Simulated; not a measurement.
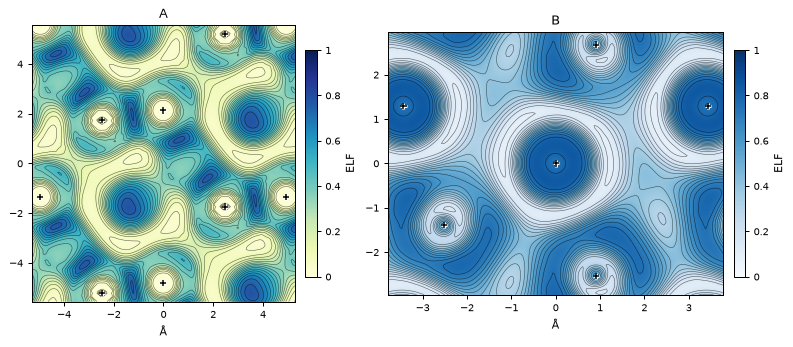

The ELF of 2 systems, each on a plane through atoms (crosses mark nuclei in the plane).

Computed with an electronic-structure code, DFT r2SCAN, scalar-relativistic, plane waves, PAW.

System 1: HfSi, the (010) plane of the conventional cell. Space group Pnma.

```
CELL_PARAMETERS angstrom
6.86284 0.00000 0.00000
0.00000 3.77516 0.00000
0.00000 0.00000 5.22504
ATOMIC_POSITIONS crystal
Hf 0.17561 0.25000 0.12613
Hf 0.32439 0.75000 0.62613
Hf 0.67561 0.25000 0.37387
Hf 0.82439 0.75000 0.87387
Si 0.04286 0.25000 0.63906
Si 0.45714 0.75000 0.13906
Si 0.54286 0.25000 0.86094
Si 0.95714 0.75000 0.36094
```

System 2: Ge, the (101) plane of the conventional cell. Space group R-3; a cell that goes back to a database of computed crystals (as listed there, or changed since), not necessarily the ambient phase.

```
Ge
1.0
     9.89213    0.00000    0.00000
    -4.94607    8.56684    0.00000
     0.00000    0.00000    5.91026
Ge
24
Direct
  0.66667 0.33333 0.04621
  0.33333 0.66667 0.37954
  0.00000 0.00000 0.71287
  0.00000 0.00000 0.28713
  0.66667 0.33333 0.62046
  0.33333 0.66667 0.95379
  0.93381 0.56381 0.08734
  0.60047 0.89714 0.42068
  0.26714 0.23047 0.75401
  0.43619 0.37000 0.08734
  0.10286 0.70333 0.42068
  0.76953 0.03667 0.75401
  0.63000 0.06619 0.08734
  0.29667 0.39953 0.42068
  0.96333 0.73286 0.75401
  0.73286 0.76953 0.24599
  0.39953 0.10286 0.57932
  0.06619 0.43619 0.91266
  0.23047 0.96333 0.24599
  0.89714 0.29667 0.57932
  0.56381 0.63000 0.91266
  0.03667 0.26714 0.24599
  0.70333 0.60047 0.57932
  0.37000 0.93381 0.91266
```

### Which map belongs to which system?

Panel A is system 2, Ge: the plane holds Ge. Ge–Ge (2.49 Å): the ELF peaks at about 0.75 between the atoms. Panel B is system 1, HfSi: the plane holds Hf and Si. Hf–Si (2.70 Å): the ELF peaks at about 0.70 in the valence shell of Si, 0.9 Å from its nucleus, and is about 0.30 at the midpoint.

Of two timed runs behind this (r2SCAN cell relaxation; inputs of 8 atoms), the shorter took 4.7 min of wall time and the longer 5.9 min, on 2 threads of Intel Xeon Platinum 8259CL (Skylake/Cascade Lake) or Intel Xeon at 2.5 GHz (Skylake/Cascade Lake). Launch command: `dft run input.yaml --threads 2 --pin off --max-ram 5120MiB --backend cpu --events-out ev --progress --plain --runs-dir out`. The hosts were shared, so the times are rough. The program was a development build.
